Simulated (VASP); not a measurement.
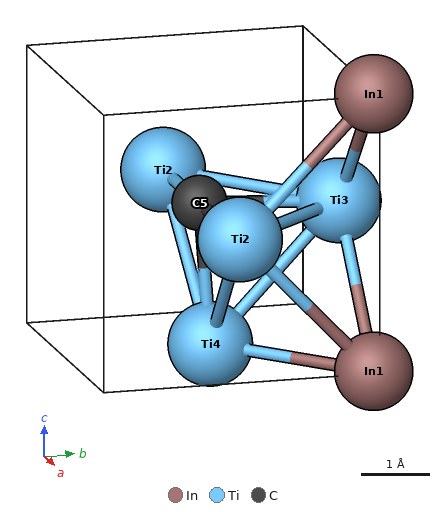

This is the input geometry for a relaxation of solid Ti$_{3}$InC (set up in P1). A ball-and-stick model of the cell of the calculation, seen from a free direction.

The run lets the atoms move in a fixed cell, from a rattled start.

Level of theory: Kohn-Sham DFT of a periodic cell, r2SCAN, VASP PAW PBE potentials, recommended (VASP).

Input file:
```
PREC = Accurate ; ENCUT = 520
EDIFF = 1E-6 ; ISMEAR = 0
SIGMA = 0.05 ; LREAL = F
LASPH = T ; NELM = 80
ALGO = Normal ; ISIF = 2
LWAVE = F ; LCHARG = F
METAGGA = R2SCAN ; LMIXTAU = T
IBRION = 2 ; NSW = 60
EDIFFG = -0.01
```

Run as
```bash
cat potpaw_PBE.64/In_d/POTCAR potpaw_PBE.64/Ti_sv/POTCAR potpaw_PBE.64/C/POTCAR > POTCAR
mpirun -np 1 vasp_std > vasp.out
```

The structure:
```
CELL_PARAMETERS angstrom
4.23556 0.00000 0.00000
0.00000 4.23556 0.00000
0.00000 0.00000 4.23556
ATOMIC_POSITIONS crystal
In 0.97197 0.98554 0.00118
Ti 0.99570 0.49511 0.51642
Ti 0.51336 0.98652 0.50173
Ti 0.49316 0.52707 0.01159
C 0.50977 0.48353 0.52680
```

Question: Predict the outcome.

Answer: Ti4 moves most: 0.13 Å roughly along −b. Largest moves by element: Ti 0.13 Å, In 0.12 Å, C 0.10 Å. The cell stays as it was. Near-neighbour distances that change, for instance: In1–Ti4 3.184 → 2.995 Å, In1–Ti4 (another image) 2.808 → 2.995 Å, Ti3–Ti4 3.148 → 2.995 Å, Ti3–Ti4 (another image) 2.847 → 2.995 Å. Bond angles that change, for instance: Ti4–C5–Ti4 169.3° → 179.9°, Ti3–C5–Ti4 98.0° → 90.0°, Ti3–C5–Ti4 82.3° → 90.0°. The space group (tolerance 0.01 Å) goes from P1 (No. 1) to Pm-3m (No. 221). Over 10 geometry steps the energy falls by 0.298 eV per cell of the calculation. The largest force component goes from 1.5 to 0.0085 eV/Å.

History of the run:

| step | E − E(0), meV/atom | largest force component, eV/Å |
| --- | --- | --- |
| 0 | 0.00 | 1.4617 |
| 1 | -44.49 | 0.8054 |
| 2 | -44.49 | 0.8190 |
| 3 | -57.54 | 0.1866 |
| 4 | -58.23 | 0.1488 |
| 5 | -58.98 | 0.0801 |
| 6 | -59.37 | 0.0991 |
| 7 | -59.46 | 0.0837 |
| 8 | -59.50 | 0.0335 |
| 9 | -59.53 | 0.0087 |
| 10 | -59.53 | 0.0085 |

The end point in the same view:

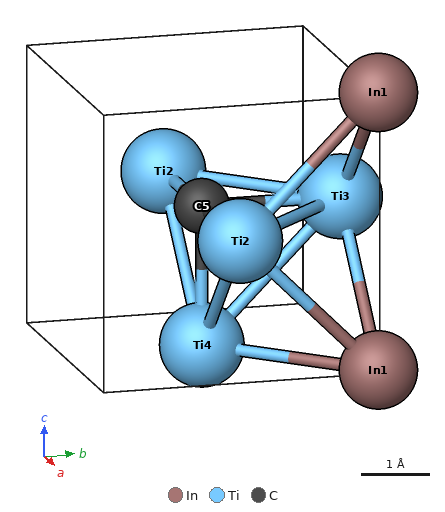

Timing: the r2SCAN relaxation behind this (5 atoms in its input) took 29 min on one MPI rank of Intel Xeon 6975P-C (Granite Rapids). The host was shared with other jobs.
